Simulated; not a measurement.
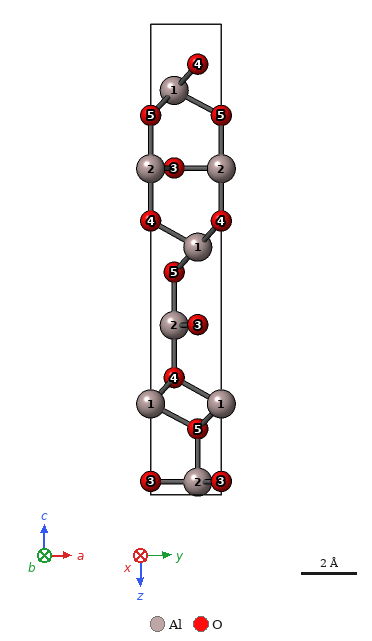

A scan of a crystal of Al₂O₃ (R3m): the ratio of the cell's length along z to its lengths across, counted as 1 for the reference, is changed at fixed volume (a c/a path), with the atoms kept at their fractional coordinates. x, y and z are the Cartesian axes of the input. The picture shows the reference cell. The picture is a ball-and-stick view of the conventional cell (3 times the calculation's cell), seen along the b axis. Lengths and directions refer to the drawn axes.

These are results of an electronic-structure code, DFT r2SCAN, scalar-relativistic, plane waves, PAW, not measurements. Set-up: plane-wave cutoff 500 eV; k-point mesh 12 × 12 × 12; occupations gaussian; smearing width 0.05 eV; no spin polarisation. Energies (free energies at the smearing named) are counted from the cell as listed in its source, which wasn't relaxed.

Input
```yaml
crystal:
  lattice:
    - [1.500843248, 0.8665122532, 5.76671378]
    - [-1.500843248, 0.8665122532, 5.76671378]
    - [0.0, -1.7330245065, 5.76671378]
  atoms:
    - { symbol: Al, position: [0.80706128, 0.80706128, 0.80706128] }
    - { symbol: Al, position: [0.30673961, 0.30673961, 0.30673961] }
    - { symbol: O, position: [0.97182741, 0.97182741, 0.97182741] }
    - { symbol: O, position: [0.41787587, 0.41787587, 0.41787587] }
    - { symbol: O, position: [0.19349481, 0.19349481, 0.19349481] }
basis:
  ecutwfc: 500
kpoints:
  mp_grid: { grid: [12, 12, 12] }
hamiltonian:
  xc: r2scan
scf:
  occupations: { method: gaussian, width: 0.05 }
output:
  forces: true
  stress: true
  eigenvalues: true
  write_density: true
  write_potential: true
  elf: true
  volumetric_format: npy
```

Run as
```bash
dft run input.yaml --threads 1 --pin off --max-ram 2560MiB --backend cpu --events-out ev --progress --plain --runs-dir out
```

Question: Predict the energy profile (the relative ratio: 0.80, 0.85, 0.92, 0.96, 1.00, 1.05, 1.10, 1.20).

Answer:
```tsv
axial ratio over its reference value	E − E(ref) (meV/atom)
0.80	327
0.85	176
0.92	48
0.96	12
1.00	0
1.05	16
1.10	64
1.20	250
```

The lowest computed point lies at the relative ratio 1.00 (0 meV/atom). The unrelaxed reference is under a pressure of 0.7 GPa. The distortion keeps the space group R3m. At the relative ratio 0.80 the cell of the drawing goes a 3.002 → 3.233 Å, b 3.002 → 3.233 Å, c 17.300 → 14.909 Å.

As a plot:

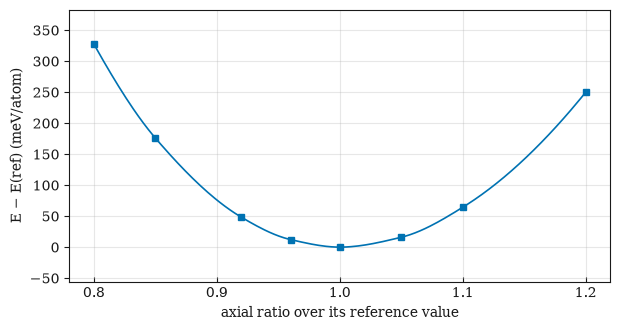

Time and hardware: 8 of the runs behind this (r2SCAN single point; inputs of 5 atoms) needed 29 to 46 s of wall time each (median 31 s), on one thread of Arm Neoverse V2. The hosts were shared, so the times are rough. The program was a development build.
